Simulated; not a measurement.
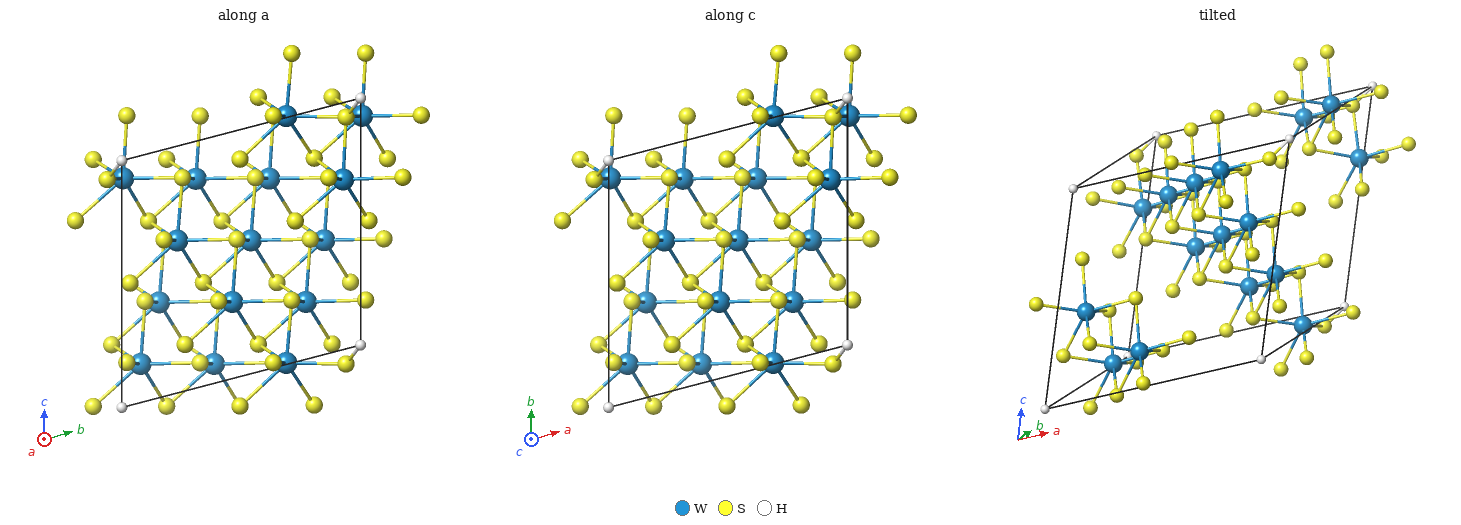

The image is a ball-and-stick drawing of a crystal, viewed along the a axis, along the c axis and slightly off an axis. The wireframe shows the simulation cell. Some neighbours outside the box are added. Cell: a = 9.995 Å, b = 9.995 Å, c = 9.995 Å, α = 70.19°, β = 70.19°, γ = 70.19°.

Give a description of the structure.

Its composition is HW13S26. Cell content 1 H, 13 W, 26 S; Z = 1. W is coordinated by six S in a trigonal prismatic arrangement at about 2.4 Å. Each H atom is coordinated by one S at about 1.4 Å. Not all metal-metal contacts are counted. The bonds build HW13S26 layers parallel to (111).

Provenance: a structure listed in the Materials Project, repeated into a supercell with a point defect put in. The atoms were relaxed in a fixed cell with the program, DFT PBE, scalar-relativistic, plane waves, PAW.

The PBE relaxation behind this (40 atoms in its input) took 3.1 min of wall time on 4 threads of Intel Xeon 6975P-C (Granite Rapids), with a peak memory of 3.3 GiB. The host was shared, and the program was a development build.
